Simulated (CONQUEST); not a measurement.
## Energy of SiC along an even scaling of the cell

System: SiC (P6₃mc, 8 atoms in the cell).
Method: Kohn-Sham DFT of a periodic cell, LDA, PseudoDojo NC LDA, no spin polarisation (CONQUEST 1.3).

The 7 runs differ only in the geometry, by an even scaling of the cell at fixed fractional positions. The structure derives from an entry of the Crystallography Open Database.

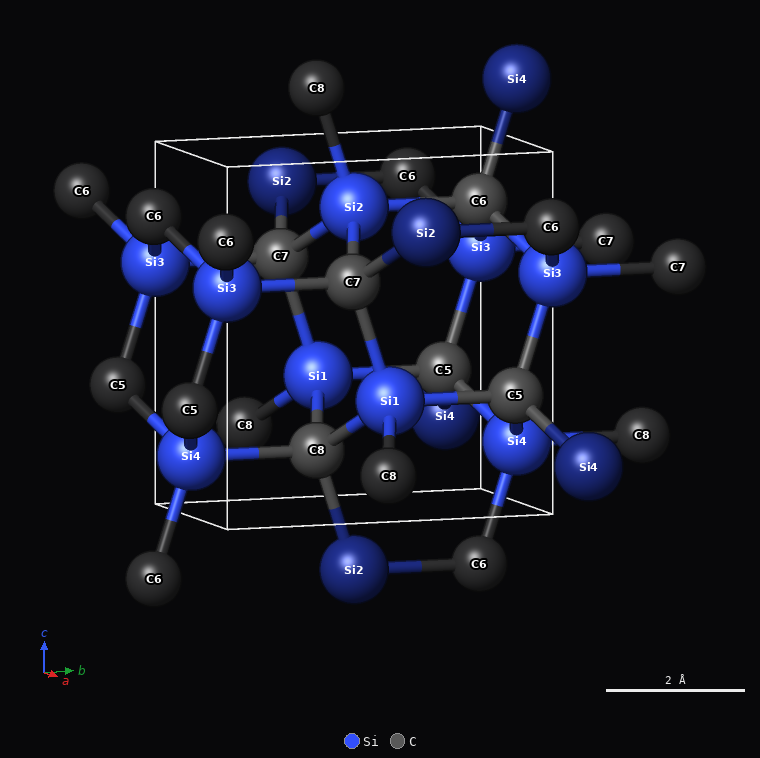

Figure 1. The structure of run 4 (ball-and-stick view of the cell of the calculation, seen slightly off an axis; neighbours outside the cell are drawn fainter; atoms are numbered from 1 in the order of the input).

**Input of run 4**
```
IO.Title SiC
IO.Coordinates coords.dat
IO.FractionalAtomicCoords T
IO.Iprint 2
IO.Iprint_init 1
General.NumberOfSpecies 2
General.PseudopotentialType hamann
AtomMove.TypeOfRun static
AtomMove.FullStress T
Grid.PointsAlongX 32
Grid.PointsAlongY 48
Grid.PointsAlongZ 60
DM.SolutionMethod diagon
Diag.MPMesh T
Diag.GammaCentred T
Diag.MPMeshX 7
Diag.MPMeshY 5
Diag.MPMeshZ 4
Diag.kT 0.00183747
minE.SCTolerance 1e-6
SC.MaxIters 100
IO.AtomChargeOutput T
%block ChemicalSpeciesLabel
1 28.090 Si
2 12.010 C
%endblock
```

Command:
```bash
Conquest
```

Lattice vectors (Å) and fractional positions of run 4:
```
   3.076000    0.000000    0.000000
   0.000000    5.048000    0.000000
   0.000000    0.000000    5.327788
Si  0.000000  0.500000  0.333333
Si  0.500000  0.500000  0.833333
Si  0.000000  0.000000  0.666667
Si  0.500000  0.000000  0.166667
C   0.000000  0.885000  0.333333
C   0.500000  0.885000  0.833333
C   0.000000  0.385000  0.666667
C   0.500000  0.385000  0.166667
```

Run 2 has the same physical settings and fractional positions; its lattice vectors (Å) are:
```
   3.034427    0.000000    0.000000
   0.000000    4.979775    0.000000
   0.000000    0.000000    5.255782
```

**Results, with one run withheld**

```tsv
run	volume per atom (Å³)	free energy per atom, from the lowest run given (meV)	pressure (GPa)	gap on the mesh (eV)
1	9.721	19.35	12.79	2.14
2	9.927	?	?	?
3	10.134	0.00	2.33	2.21
4	10.341	0.01	−2.16	2.24
5	10.548	5.68	−6.39	2.28
6	10.755	16.15	−9.81	2.31
7	10.961	31.07	−13.26	2.33
```

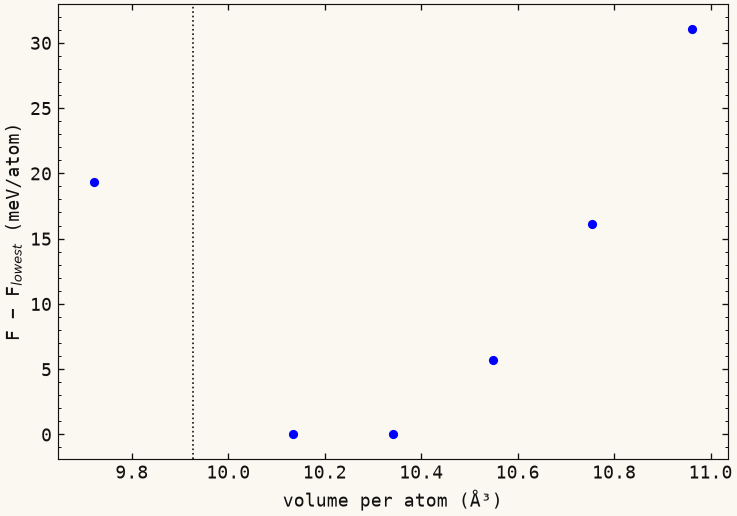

Figure 2. Free energy per atom of the runs given; the dotted line marks run 2.

Fit the runs given and predict run 2.

A cubic polynomial in V^(−2/3) (the Birch–Murnaghan form), fitted to the 6 runs given, misses them by at most 0.05 meV per atom. With x = V^(−2/3) − 0.20993 Å⁻², it reads F = 1.0177 − 1576.8 x + 3.5608e+05 x² + 6.379e+05 x³ (meV per atom). At run 2 it gives 6.20 meV per atom, and the run itself gives 6.30. The slope of the fit gives a pressure −dF/dV of 7.42 GPa there, and the run prints 7.52 GPa. The two needn't agree exactly: the fit is approximate, and the printed stress carries an error of its own. The fit has its minimum at 10.235 Å³ per atom, where V d²F/dV² gives 226 GPa. Cell shape and fractional positions are held, so this is the stiffness under even scaling; the relaxed bulk modulus wasn't computed. The gap on the mesh goes, without turning, from 2.14 eV in run 1 to 2.33 eV in run 7; run 2 has 2.17 eV. These are gaps of this functional on this mesh, which can miss the band edges; they aren't the measured gap.

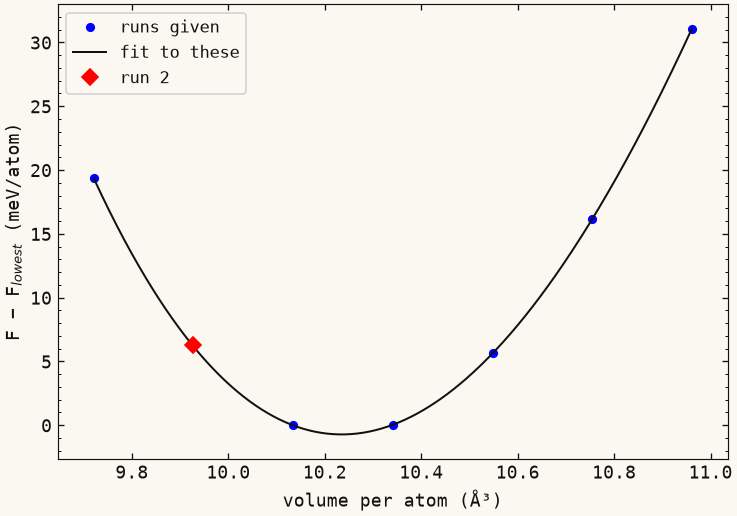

Figure 3. The fit and the withheld run.

**Some lines of the output (run 2)**
```
[...]
      Using Fermi-Dirac smearing
          DFT Total Energy                 :       -40.848138007422236 Ha
          DFT Total Energy                 :       -41.199381089536359 Ha
          DFT Total Energy                 :       -41.211769557796018 Ha
          DFT Total Energy                 :       -41.211886623615882 Ha
          DFT Total Energy                 :       -41.211889975407146 Ha
          DFT Total Energy                 :       -41.211890346528151 Ha
          DFT Total Energy                 :       -41.211890352537225 Ha
      |* DFT total energy        =       -41.211890352537225 Ha
    force: Average pressure:      7.52331555 GPa
```

Notes: With a small basis of atomic orbitals these values can differ much from converged plane-wave results.

Timing: 7 timed runs behind this (LDA equation of state) took 73 to 82 s of wall time each (median 79 s), on one thread of Intel Xeon 6975P-C (Granite Rapids). The hosts were shared with other jobs, which can slow a run.
